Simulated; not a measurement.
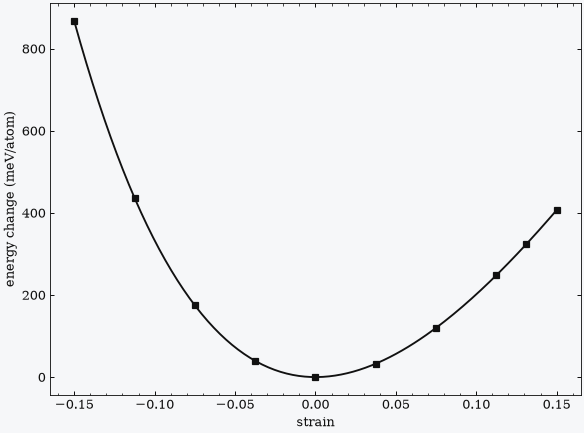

The figure shows the energy change against strain for SnO, space group Pmn2_1 (No. 31).

The given structure:
```
CELL_PARAMETERS angstrom
3.31561 0.00000 0.00000
0.00000 5.70499 0.00000
0.00000 0.00000 3.89416
ATOMIC_POSITIONS crystal
Sn 0.00000 0.23379 0.52617
Sn 0.50000 0.76621 0.02617
O 0.00000 0.88536 0.72383
O 0.50000 0.11464 0.22383
```

How it was computed, with an electronic-structure code: homogeneous strain of a crystal along one Voigt pattern with engineering shear, fractional coordinates fixed, by plane-wave density functional theory with PAW datasets, free energies less that of the undisturbed cell, pressure positive in compression; scalar-relativistic. Level: PBEsol, no spin polarisation.

wave cutoff 420 eV; k mesh 8×6×8; occupations Gaussian; smearing width 0.05 eV; k shift (0, 0, 0) (mesh steps); start relaxed; strain pattern (1, 1, 0, 0, 0, 0) (xx yy zz yz xz xy with engineering shear).

From this curve and the settings, what does the calculation give for the tensile stress summed over the strain pattern, pressure and gap on the k mesh at the same points?

The tensile stress summed over the strain pattern rises from −145 GPa at strain −0.1500 to 34 GPa at 0.1500, and changes sign near 0.000. The pressure falls from 66.7 GPa at strain −0.1500 to −14.4 GPa at 0.1500, and changes sign near 0.000. The gap on the k mesh stays open and runs from 0.111 eV at strain −0.1500 to 1.320 eV at 0.1500, with its largest value, 1.376 eV, at 0.0750.

| strain | tensile stress summed over the strain pattern (GPa) | pressure (GPa) | gap on the k mesh (eV) |
| --- | --- | --- | --- |
| −0.1500 | −145 | 66.7 | 0.111 |
| −0.1125 | −88 | 40.2 | 0.679 |
| −0.0750 | −48 | 21.7 | 0.929 |
| −0.0375 | −20 | 8.9 | 1.122 |
| 0.0000 | 0 | 0.0 | 1.240 |
| 0.0375 | 14 | −6.1 | 1.352 |
| 0.0750 | 24 | −10.2 | 1.376 |
| 0.1125 | 30 | −12.8 | 1.352 |
| 0.1312 | 33 | −13.7 | 1.337 |
| 0.1500 | 34 | −14.4 | 1.320 |

Time and hardware: 10 of the runs behind this (PBEsol single point; inputs of 4 atoms) took 9.3 to 16 s of wall time each (median 11 s), on one thread (processor not recorded). The program was a development build.
